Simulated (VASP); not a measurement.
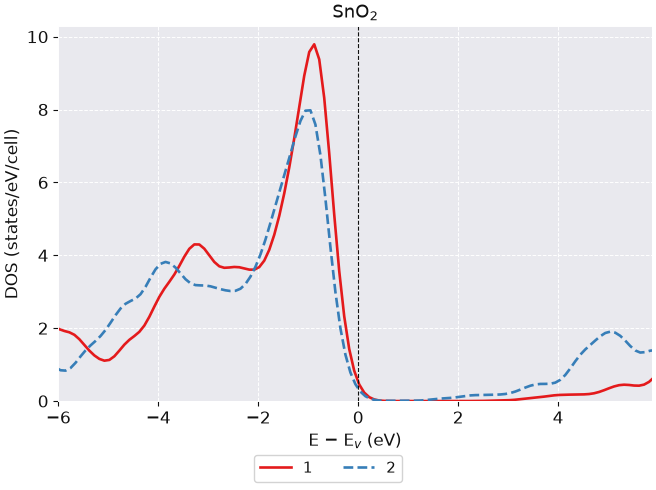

Total densities of states of rutile-type SnO₂, space group P4_2/mnm, 6 atoms in the cell (a = 4.771 Å, c = 3.217 Å (tetragonal axes)), by two methods on the same cell. The DOS curves are built from the levels of the k mesh with Gaussians 0.55 eV wide, which also blur the band edges; ripples of that width can come from the mesh. Each is counted from its own valence-band top.

**Which curve is which? The methods: TB-mBJ, PBEsol.**

1 is TB-mBJ; 2 is PBEsol. TB-mBJ gives a gap of 2.86 eV and PBEsol gives a gap of 0.88 eV.

Settings. TB-mBJ: VASP PAW PBE potentials, release 64 (Sn_d, O), no spin polarisation, no spin-orbit coupling, 6×6×8 k mesh, 520 eV cutoff, Gaussian smearing of 0.03 eV (VASP 6.6.1). PBEsol: VASP PAW PBE potentials, release 64 (Sn_d, O), no spin polarisation, no spin-orbit coupling, 6×6×8 k mesh, 520 eV cutoff, Gaussian smearing of 0.03 eV (VASP 6.6.1).

Gaps are the smallest over all k points computed. The PAW data sets were made with another functional. The cell was relaxed beforehand with PBEsol. TB-mBJ: this is a model potential built to give gaps, with no total energy. LDA, GGA and most meta-GGA functionals understate gaps.

Wall-clock times with 6 atoms in the input: PBEsol band structure, 61 s; TB-mBJ band structure, 3 min. They ran on 2 MPI ranks of Intel Xeon 6975P-C (Granite Rapids). Launch command: `mpirun -np 2 vasp_std > vasp.out`. This isn't a like-for-like benchmark. The hosts were shared with other jobs, which can slow a run.
